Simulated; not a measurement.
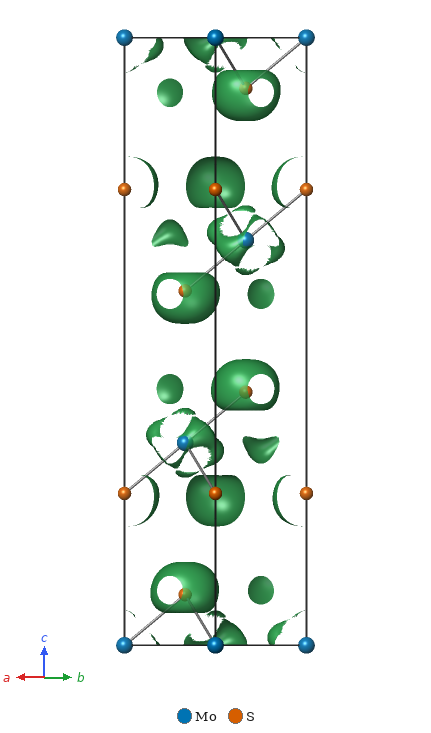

Figure 1: MoS₂. Where the extra electron sits when 0.1 electron is added to the 3-atom cell of the calculation (uniform compensating background, atoms fixed); the change of density for each carrier, counted positive where the carrier is: green surfaces at +0.03, none at −0.03 1/Å³, in the conventional cell seen along [110] (the regions close to the nuclei are left out). Cores are masked to 1.0 Å (Mo) and 0.7 Å (S).

Space group R-3m; not relaxed (largest force 0.8 eV/Å); the calculation finds a residual pressure of about 7 GPa at this fixed cell.

These are results of DFT r2SCAN, scalar-relativistic, plane waves, PAW, not measurements.

The plotted fields are those of the smooth pseudo-waves, so they aren't physical inside the PAW spheres.

```cif
data_structure
_symmetry_space_group_name_H-M 'P 1'
_symmetry_Int_Tables_number 1
_cell_length_a 3.1710
_cell_length_b 3.1710
_cell_length_c 18.3450
_cell_angle_alpha 90.000
_cell_angle_beta 90.000
_cell_angle_gamma 120.000
_cell_volume 159.75
loop_
_atom_site_label
_atom_site_type_symbol
_atom_site_fract_x
_atom_site_fract_y
_atom_site_fract_z
_atom_site_occupancy
Mo1 Mo 0.00000 0.00000 0.00000 1
Mo2 Mo 0.66667 0.33333 0.33333 1
Mo3 Mo 0.33333 0.66667 0.66667 1
S1 S 0.66667 0.33333 0.08333 1
S2 S 0.33333 0.66667 0.41667 1
S3 S 0.00000 0.00000 0.75000 1
S4 S 0.00000 0.00000 0.25000 1
S5 S 0.66667 0.33333 0.58333 1
S6 S 0.33333 0.66667 0.91667 1
```

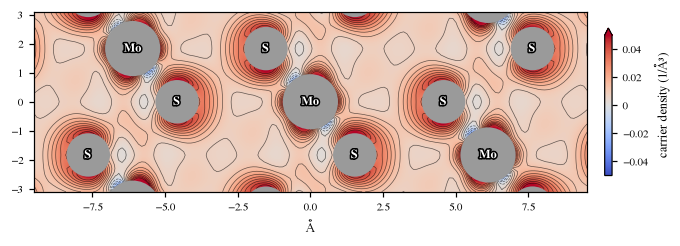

Second picture: a map on the (110) plane of the conventional cell, with grey discs over the atomic cores.

Describe the change of density.

Answer. Summed over atomic cells sized by the Bader volumes, the added electron divides as S about 75 % and Mo about 25 %; these cells fill 20 % (Mo) and 80 % (S) of the volume.
- Over the whole cell, outside the cores, it is densest at the edge of the masked core of Mo.
- The counter-flow of charge adds up to under 0.1 e for each carrier.
- These are shares of the net change, screening included; the states that take the carrier can be more concentrated.

Run times: 43 s (electron) and 46 s (base cell), on 1 thread of Arm Neoverse V2, on a shared host.
